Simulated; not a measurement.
ReW15Se32: geometry relaxation (part 1 of 4)

The run: geometry relaxation of ReW15Se32 (defect cell, 48 atoms in the cell). Method and program: DFT PBE, scalar-relativistic, plane waves, PAW, spin-polarised.

The structure derives from a Materials Project entry.

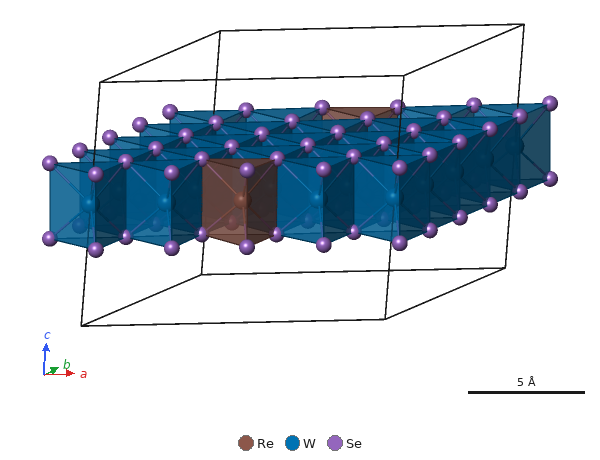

*The starting structure (polyhedral view of the cell of the calculation, with the vacuum cut short, seen slightly off an axis; polyhedra are completed across the faces of the cell).*

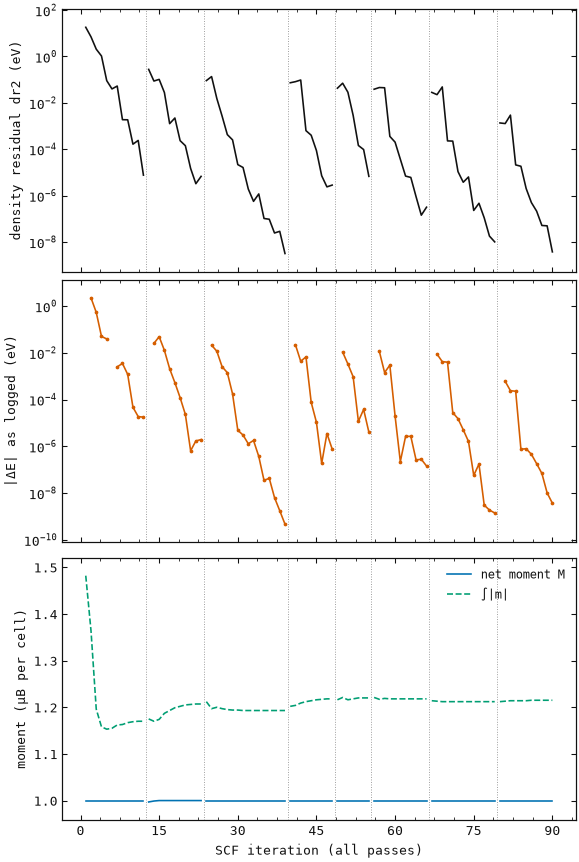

*Convergence of the self-consistent field: density residual dr2, size of the energy change and magnetic moment against the SCF iteration. The dotted lines part the SCF passes of the relaxation: geometry steps, rejected trials and re-solves on a re-selected basis.*

The 8 passes take 7 to 16 iterations each, 90 in all. The net moment stays at 1.0 μB per cell.

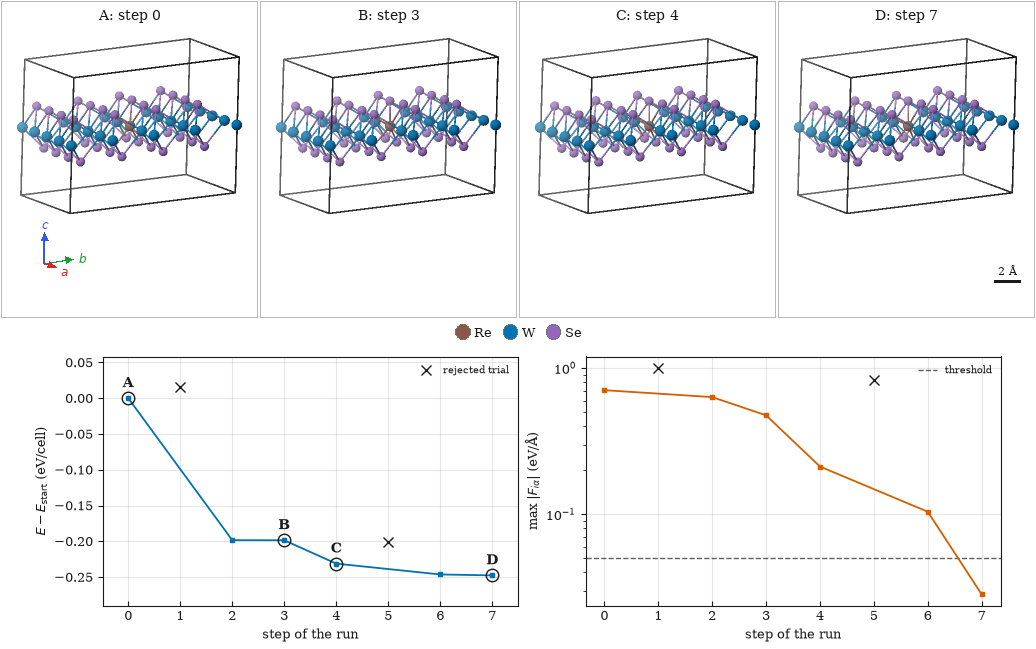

*Frames of the relaxation (ball-and-stick view of the cell of the calculation, with the vacuum cut short (origin shifted), seen slightly off an axis) above the curves, on which the letters mark them (the first geometry is step 0 here and step 1 in the log).*

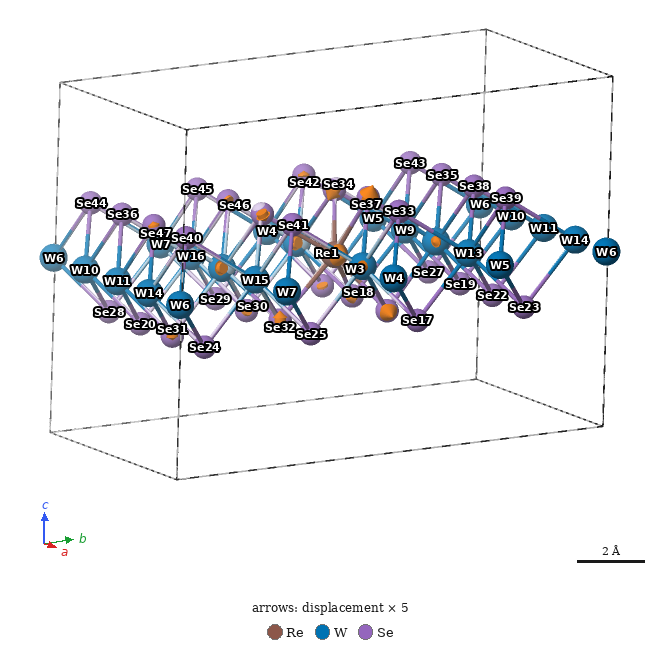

*Start (faint) and end (solid) with the displacements as orange arrows, magnified 5 times (ball-and-stick view of the cell of the calculation, with the vacuum cut short (origin shifted), seen slightly off an axis).*

Over 7 geometry steps the energy falls by 0.248 eV per cell of the calculation. The largest force component goes from 0.71 to 0.028 eV/Å. The line search rejected the trial steps at points 1, 5 (counted from 0) and went back. The largest move is that of Re1, 0.15 Å. By element the largest moves are Re 0.15 Å, Se 0.12 Å, W 0.07 Å. The cell stays as it was. Among the contacts that change: W8–Se18 2.507 → 2.569 Å, W3–Se21 2.604 → 2.545 Å, W15–Se32 2.597 → 2.547 Å, W9–Se18 2.503 → 2.547 Å. Among the angles that change: Se32–Re1–Se34 134.8° → 127.0°, Se18–Re1–Se48 134.1° → 127.0°, Re1–Se34–W8 81.2° → 87.4°. (Atoms are counted from 1 in the order of the input.)

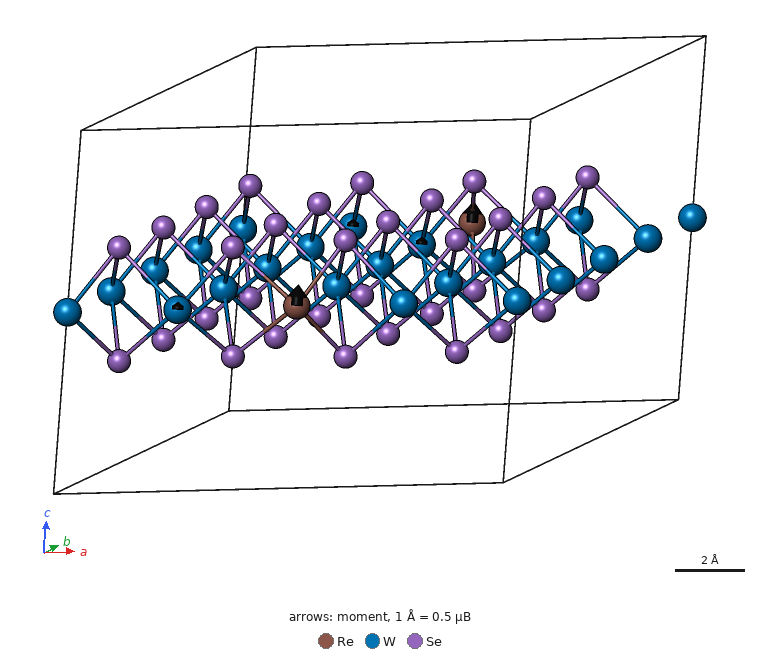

*Magnetic moments of the sites as black arrows (ball-and-stick view of the cell of the calculation, with the vacuum cut short, seen slightly off an axis); small moments hardly show. The run is collinear, so the axis drawn is arbitrary.*

Site moments: Re1 (0.32 μB); W8, W12 (0.12 μB). They are counted near the atoms and needn't add up to the moment of the cell. Atoms are counted from 1 in the order of the input.

The input that produced these results follows, with the program's output.

### Input
```yaml
crystal:
  lattice:
    - [-6.635875, 11.493672, 1.0e-06]
    - [6.635876, 11.493672, 2.0e-06]
    - [1.658969, 2.873418, -16.658142]
  atoms:
    - { symbol: Re, position: [0.4992233926, 0.0032226108, 0.000681896], spin: 0.5 }
    - { symbol: W, position: [0.5, 0.25, 0.0] }
    - { symbol: W, position: [0.75, 0.0, 0.0] }
    - { symbol: W, position: [0.0, 0.0, 0.0] }
    - { symbol: W, position: [0.0, 0.25, 0.0] }
    - { symbol: W, position: [0.0, 0.5, 0.0] }
    - { symbol: W, position: [0.0, 0.75, 0.0] }
    - { symbol: W, position: [0.25, 0.0, 0.0] }
    - { symbol: W, position: [0.25, 0.25, 0.0] }
    - { symbol: W, position: [0.25, 0.5, 0.0] }
    - { symbol: W, position: [0.5, 0.5, 0.0] }
    - { symbol: W, position: [0.5, 0.75, 0.0] }
    - { symbol: W, position: [0.75, 0.25, 0.0] }
    - { symbol: W, position: [0.75, 0.5, 0.0] }
    - { symbol: W, position: [0.75, 0.75, 0.0] }
    - { symbol: W, position: [0.25, 0.75, 0.0] }
    - { symbol: Se, position: [0.833333, 0.10828, 0.900214] }
    - { symbol: Se, position: [0.3326755628, 0.1081916299, 0.9028344179], spin: 0.5 }
    - { symbol: Se, position: [0.333333, 0.35828, 0.900214] }
    - { symbol: Se, position: [0.333333, 0.60828, 0.900214] }
    - { symbol: Se, position: [0.5780296279, 0.1108728516, 0.8982112323], spin: 0.5 }
    - { symbol: Se, position: [0.583333, 0.35828, 0.900214] }
    - { symbol: Se, position: [0.833333, 0.35828, 0.900214] }
    - { symbol: Se, position: [0.833333, 0.60828, 0.900214] }
    - { symbol: Se, position: [0.833333, 0.85828, 0.900214] }
    - { symbol: Se, position: [0.083333, 0.10828, 0.900214] }
    - { symbol: Se, position: [0.083333, 0.35828, 0.900214] }
    - { symbol: Se, position: [0.083333, 0.60828, 0.900214] }
    - { symbol: Se, position: [0.083333, 0.85828, 0.900214] }
    - { symbol: Se, position: [0.333333, 0.85828, 0.900214] }
    - { symbol: Se, position: [0.583333, 0.60828, 0.900214] }
    - { symbol: Se, position: [0.57904204, 0.862787957, 0.8980541723], spin: 0.5 }
    - { symbol: Se, position: [0.833333, 0.058387, 0.099786] }
    - { symbol: Se, position: [0.3333989076, 0.0592716772, 0.1019574211], spin: 0.5 }
    - { symbol: Se, position: [0.333333, 0.308387, 0.099786] }
    - { symbol: Se, position: [0.333333, 0.558387, 0.099786] }
    - { symbol: Se, position: [0.5822154286, 0.0582552652, 0.0985693178], spin: 0.5 }
    - { symbol: Se, position: [0.583333, 0.308387, 0.099786] }
    - { symbol: Se, position: [0.833333, 0.308387, 0.099786] }
    - { symbol: Se, position: [0.833333, 0.558387, 0.099786] }
    - { symbol: Se, position: [0.833333, 0.808387, 0.099786] }
    - { symbol: Se, position: [0.083333, 0.058387, 0.099786] }
    - { symbol: Se, position: [0.083333, 0.308387, 0.099786] }
    - { symbol: Se, position: [0.083333, 0.558387, 0.099786] }
    - { symbol: Se, position: [0.083333, 0.808387, 0.099786] }
    - { symbol: Se, position: [0.333333, 0.808387, 0.099786] }
    - { symbol: Se, position: [0.583333, 0.558387, 0.099786] }
    - { symbol: Se, position: [0.5806438963, 0.8108038425, 0.1015400421], spin: 0.5 }
magnetization:
  spin_polarized: true
basis:
  ecutwfc: 420
  fft_grid_basis: typed
kpoints:
  mp_grid: { grid: [1, 1, 1] }
hamiltonian:
  xc: pbe
  pseudopotentials: { kind: paw }
scf:
  occupations: { method: gaussian, width: 0.05 }
output:
  forces: true
  stress: false
  eigenvalues: false
  bader: false
  write_density: false
  volumetric_format: npy
  populations: true
relax:
  adjacent_minimum: "off"
  max_steps: 30
  f_tol: 0.05
```

Launched with:
```bash
dft run input.yaml --threads 8 --pin off --max-ram 16384MiB --backend cpu --events-out ev --progress --plain --runs-dir out
```

### Output
```
settings of this run that can trade accuracy for cost: output.eigenvalues: false. Do not mix this run's numbers with those of runs without the same settings; the input reference describes each key
Engine: dft, aarch64-unknown-linux-gnu
Pseudopotentials: kind: paw
Pseudopotential: Re, paw, valence charge 15, recommended cutoff 420 eV (normal), Re.paw
Pseudopotential: W, paw, valence charge 14, recommended cutoff 420 eV (normal), W.paw
Pseudopotential: Se, paw, valence charge 16, recommended cutoff 420 eV (normal), Se.paw
Functional definition: PBE
  parameter kappa = 0.804
  parameter beta = 0.06672455060314922
  exchange = pbe_x(kappa = kappa, mu = beta*pi^2/3)
  correlation = pbe_c(beta = beta)
Crystal: 48 atoms, lattice volume = 2541.052 Å³
Basis set: ecut = 420 eV, 49711 PW (Γ), exchange–correlation on 180×180×240 points (8 copies of the dense FFT grid, shifted against one another)
Bands: 445, of which v1, the nominal top of the filled ones, is band 369 counted from 1 (368 counted from 0)
Symmetry: 1 space group operations
Space group: P1 (ITA 1), of the structure as read, at distance tolerance 1.4e-4 Å
Magnetic group: BNS 1.1 (UNI 1), of the structure as read, at distance tolerance 1.4e-4 Å
k-points: 1
Non-local potential: Re, projectors of the file, l = 0: 3, l = 1: 2, l = 2: 2, l = 3: 1
Non-local potential: W, projectors of the file, l = 0: 3, l = 1: 2, l = 2: 2, l = 3: 1
Non-local potential: Se, projectors of the file, l = 0: 2, l = 1: 2, l = 2: 3, l = 3: 1
PAW form: soft (Blöchl's): semilocal exchange-correlation on the pseudo side does not see the compensation charge
PAW one-centre angular grid: Re, 590 points (default); XC on 64 Gauss nodes
PAW one-centre angular grid: W, 590 points (default); XC on 64 Gauss nodes
PAW one-centre angular grid: Se, 590 points (default); XC on 64 Gauss nodes
Initial density: superposition of atomic densities (neutral atoms: chi_scale 0, normalization atom)
Starting moments: Σ|m| = 3.5 μB on 7 of 48 sites
Initial wavefunctions: pseudopotential atomic-orbital guess
Functional: x = pbe(κ = 0.804, μ = 0.2195149727645171), c = pbe(β = 0.06672455060314922)
iter 1 solved again at ethr=2.46e-3 eV; its pass at ethr=3.10e-3 eV (dr2=1.81e1 eV) is discarded
SCF iter   1: F=—  HF=-341678.428991 eV  |F-HF|=—  |Δ(HF+E_count)|=         —  Δρ=1.08e-2 (↑1.08e-2 ↓1.04e-2)  dr2=1.82e1  dr2_m=1.65e-1  M=1.000 μB ∫|m|=1.482 μB  β_m=0.30  ethr=2.46e-3  ⟨swp⟩=1.0  Hψ=4577  notcnv=0
Mixer restart at iter 1: flushing history
preconditioner: auto → Resta (q_TF=auto, 2.220 Å⁻¹)  ε∞=3.0  [insulator: Δε(μ)=0.099 eV  Ē_g=8.840 eV  σ=0.050 eV  W_gap=0.84  n_scr=468 (ndim 8)  ℏωp=12.5 eV  f_vac=0.594  D(μ)=8.81/eV (n_scr^D=22)  ε∞_Penn≈3.0  vacuum switching on, ρ_ref=5.7e-3 e/Å³]
spin=Collinear: Resta preconditioning applied to the charge; magnetization (m = ρ↑ − ρ↓) channel mixes plain (no charge-response kernel on spin).
SCF iter   2: F=—  HF=-341676.178275 eV  |F-HF|=—  |Δ(HF+E_count)|=    2.25e0  Δρ=7.64e-3 (↑7.60e-3 ↓7.64e-3)  dr2=7.03e0  dr2_m=9.11e-2  M=1.000 μB ∫|m|=1.364 μB  β_m=0.55  ethr=2.46e-3  ⟨swp⟩=3.0  Hψ=1205  notcnv=0
SCF iter   3: F=—  HF=-341676.716421 eV  |F-HF|=—  |Δ(HF+E_count)|=   5.38e-1  Δρ=2.70e-3 (↑2.70e-3 ↓2.69e-3)  dr2=2.07e0  dr2_m=9.96e-3  M=1.000 μB ∫|m|=1.196 μB  β_m=0.52  ethr=9.54e-4  ⟨swp⟩=3.0  Hψ=1291  notcnv=0  defer=128
SCF iter   4: F=—  HF=-341676.766712 eV  |F-HF|=—  |Δ(HF+E_count)|=   5.03e-2  Δρ=1.75e-3 (↑1.75e-3 ↓1.73e-3)  dr2=1.05e0  dr2_m=4.37e-3  M=1.000 μB ∫|m|=1.158 μB  β_m=0.47  ethr=2.82e-4  ⟨swp⟩=3.0  Hψ=1151  notcnv=0  defer=128
SCF iter   5: F=—  HF=-341676.727504 eV  |F-HF|=—  |Δ(HF+E_count)|=   3.92e-2  Δρ=8.11e-4 (↑6.60e-4 ↓8.11e-4)  dr2=9.08e-2  dr2_m=1.66e-3  M=1.000 μB ∫|m|=1.153 μB  β_m=0.48  ethr=1.42e-4  ⟨swp⟩=2.0  Hψ=1034  notcnv=0  defer=128
SCF iter   6: F=—  HF=-341676.738283 eV  |F-HF|=—  |Δ(HF+E_count)|=         —  Δρ=4.06e-4 (↑4.06e-4 ↓3.94e-4)  dr2=3.99e-2  dr2_m=9.56e-4  M=1.000 μB ∫|m|=1.155 μB  β_m=0.48  ethr=1.23e-5  ⟨swp⟩=2.5  Hψ=1275  notcnv=0  defer=126
SCF iter   7: F=—  HF=-341676.740794 eV  |F-HF|=—  |Δ(HF+E_count)|=   2.51e-3  Δρ=4.42e-4 (↑4.42e-4 ↓3.00e-4)  dr2=5.31e-2  dr2_m=7.05e-4  M=1.000 μB ∫|m|=1.162 μB  β_m=0.48  ethr=5.42e-6  ⟨swp⟩=2.5  Hψ=1141  notcnv=0  defer=126
SCF iter   8: F=—  HF=-341676.737281 eV  |F-HF|=—  |Δ(HF+E_count)|=   3.51e-3  Δρ=1.36e-4 (↑1.36e-4 ↓1.16e-4)  dr2=1.88e-3  dr2_m=1.24e-4  M=1.000 μB ∫|m|=1.163 μB  β_m=0.66  ethr=5.42e-6  ⟨swp⟩=2.0  Hψ=892  notcnv=0  defer=126
SCF iter   9: F=—  HF=-341676.738474 eV  |F-HF|=—  |Δ(HF+E_count)|=   1.19e-3  Δρ=9.34e-5 (↑9.34e-5 ↓6.48e-5)  dr2=1.86e-3  dr2_m=2.39e-5  M=1.000 μB ∫|m|=1.167 μB  β_m=0.55  ethr=2.55e-7  ⟨swp⟩=3.0  Hψ=1205  notcnv=0  defer=126
SCF iter  10: F=—  HF=-341676.738428 eV  |F-HF|=—  |Δ(HF+E_count)|=   4.68e-5  Δρ=2.54e-5 (↑2.54e-5 ↓2.23e-5)  dr2=1.65e-4  dr2_m=1.77e-6  M=1.000 μB ∫|m|=1.169 μB  β_m=0.54  ethr=2.53e-7  ⟨swp⟩=2.0  Hψ=1107  notcnv=0  defer=126
SCF iter  11: F=—  HF=-341676.738446 eV  |F-HF|=—  |Δ(HF+E_count)|=   1.87e-5  Δρ=2.57e-5 (↑2.57e-5 ↓2.27e-5)  dr2=2.40e-4  dr2_m=8.74e-7  M=1.000 μB ∫|m|=1.170 μB  β_m=0.54  ethr=2.24e-8  ⟨swp⟩=2.5  Hψ=1116  notcnv=0  defer=126
SCF iter  12: F=-341676.738427 eV  HF=-341676.738429 eV  |F-HF|=1.86e-6  |Δ(HF+E_count)|=   1.76e-5  Δρ=7.40e-6 (↑7.40e-6 ↓7.27e-6)  dr2=7.62e-6  dr2_m=2.69e-7  M=1.000 μB ∫|m|=1.170 μB  ethr=8.48e-9  ⟨swp⟩=2.5  Hψ=2231  notcnv=0
SCF 1 converged in 12 iterations: F = -341676.738427 eV  dr2 = 7.62e-6
  greatest PAW one-centre occupation: 1.000 electrons in one spin orbital (limit 2), on the Se atom at site 17 (counted from 0), in its partial waves of l = 2
relax step   1: F+E_penalty+E_count = -341676.73842688 eV  Δ(F+E_penalty+E_count) = +0.000e0 eV  max|allowed force component| = 7.067e-1 eV/Å  Δτ_max = 0.0000 Å  (12 SCF iters, dr2 threshold 6.25e-5 eV, accepted)
Initial density: handed on by an earlier stage of this run
Starting moments: Σ|m| = 3.5 μB on 7 of 48 sites; this step starts from the density that it was given
Initial wavefunctions: those handed on with the density
iter 1 solved again at ethr=3.74e-5 eV; its pass at ethr=3.10e-3 eV (dr2=2.76e-1 eV) is discarded
```

Run time: the run behind this (48 atoms in its input) needed 10 min of wall time on 8 threads of Arm Neoverse N1, with a peak memory of 5.7 GiB. The host was shared, and the program was a development build.
